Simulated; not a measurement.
Given this structure:

Space group Pm-3m (No. 221). a = 3.263 Å, b = 3.263 Å, c = 3.263 Å, α = 90.00°, β = 90.00°, γ = 90.00°
```
atom  site  symmetry       x       y       z
  Zr    1b      m-3m  0.5000  0.5000  0.5000
  Os    1a      m-3m  0.0000  0.0000  0.0000
```

Summarise the structure in words.

Answer. The structure is one of ZrOs. The lattice is primitive cubic and the space group Pm-3m (No. 221). Structure type: caesium chloride (CsCl, B2) type. Cell content 1 Zr, 1 Os; Z = 1. Zr is linked to eight Os in a cubic arrangement at 2.83 Å. Each Os atom is coordinated by eight Zr in a cubic arrangement at 2.83 Å. Some metal-metal contacts may not be counted. The bonds build a three-dimensional framework.

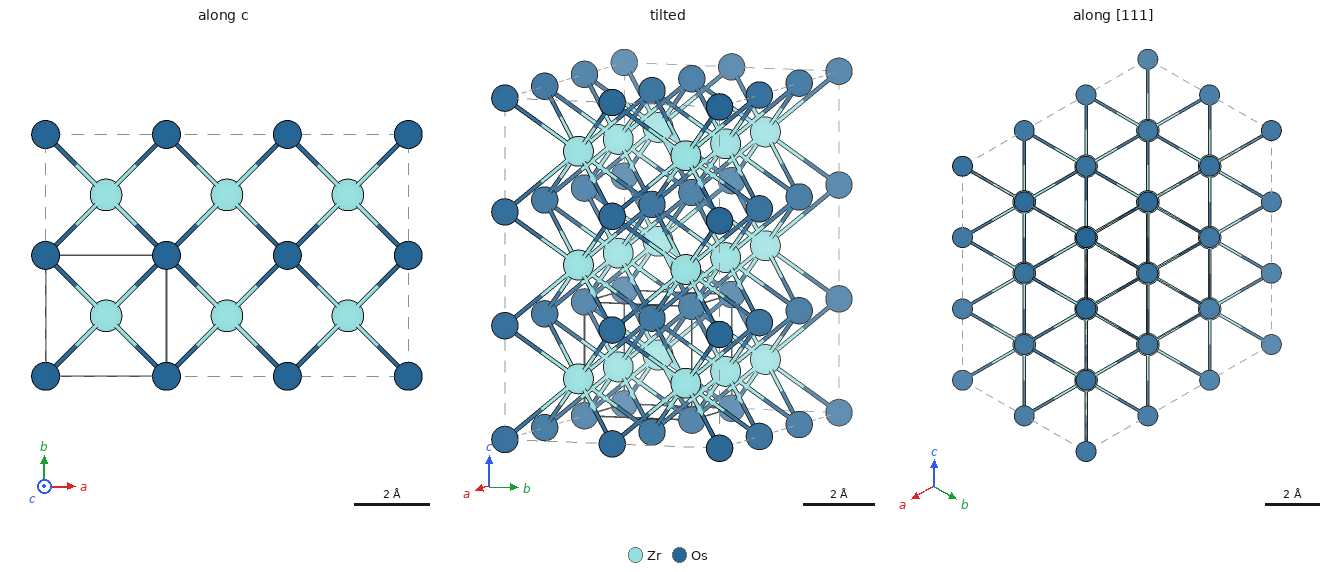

Ball-and-stick drawing of the structure, looking along the c axis, slightly off an axis and along [111]. A 3×2×3 array of cells is drawn; the conventional unit cell has the solid edges. Colours: zirconium light teal, osmium blue.

The structure was taken from a structure as deposited in the Crystallography Open Database. Earlier steps of the study may have refined or changed the cell and positions. The program was used for an electronic-structure calculation on it.

Time and hardware: the run behind this (2 atoms in its input) took 25 s of wall time on one thread (processor not recorded). The program was a development build.
